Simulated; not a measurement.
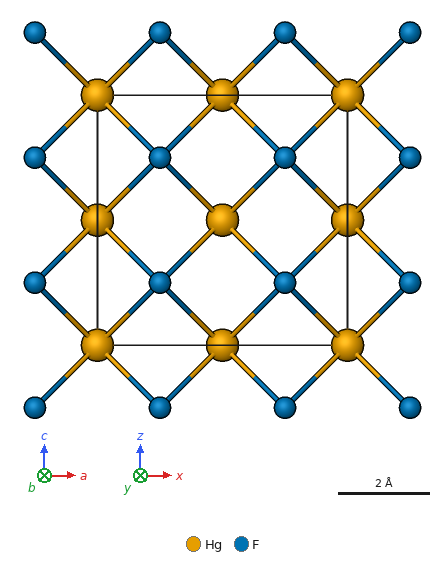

A scan of solid HgF₂ (Fm-3m): the cell is strained equally along x and y and separately along z, with the atoms kept at their fractional coordinates. x, y and z are the Cartesian axes of the input. The picture shows the reference cell. The picture is a ball-and-stick view of the conventional cell (4 times the calculation's cell), seen along the b axis. Lengths and directions refer to the drawn axes.

These are results of an electronic-structure code, DFT LDA, scalar-relativistic, plane waves, PAW, not measurements. Set-up: plane-wave cutoff 420 eV; k-point mesh 8 × 8 × 8; occupations gaussian; smearing width 0.05 eV; no spin polarisation. Energies (free energies at the smearing named) are counted from the cell as listed in its source, which wasn't relaxed.

```
Hg F
1.0
     0.00000    2.77000    2.77000
     2.77000    0.00000    2.77000
     2.77000    2.77000    0.00000
Hg F
1 2
Cartesian
  0.0000 0.0000 0.0000
  1.3850 1.3850 1.3850
  4.1550 4.1550 4.1550
```

Give the energy at each point on a grid with rows −0.080, −0.040, 0.000, 0.040, 0.080 and columns −0.080, −0.040, 0.000, 0.040, 0.080 (strain along x and y; strain along z).

Answer. Rows: strain along x and y; columns: strain along z; values in meV/atom.

```
        −0.080  −0.040  0.000  0.040  0.080
−0.080   242.5   143.6   82.1   53.3   52.6
−0.040    71.0    19.9   −1.1    3.7   30.6
 0.000    11.5    −6.7    0.0   27.7   72.8
 0.040    34.9    38.6   63.4  105.5  162.0
 0.080   118.0   135.4  171.3  221.9  284.3
```

In pairs of (strain along x and y; strain along z): the lowest computed point lies at (0.000, −0.040) (−6.7 meV/atom), the highest at (0.080, 0.080) (284.3 meV/atom). The valley is tilted: raising the in-plane strain is made harder by raising the strain along z. Over the ranges scanned the energy rises more along the first axis, the in-plane strain. The pressure runs from −16.4 GPa at (0.080, 0.080) to 39.9 GPa at (−0.080, −0.080).

Cost: 25 of the runs behind this (LDA single point; inputs of 3 atoms) took 1.4 to 3.4 s of wall time each (median 2.8 s), on one thread of Arm Neoverse V1 (where recorded). Launch command of the longest: `dft run input.yaml --threads 1 --pin off --max-ram 1228MiB --backend cpu --events-out ev --progress --plain --runs-dir out`. Some hosts were shared, so the times are rough. The program was a development build.
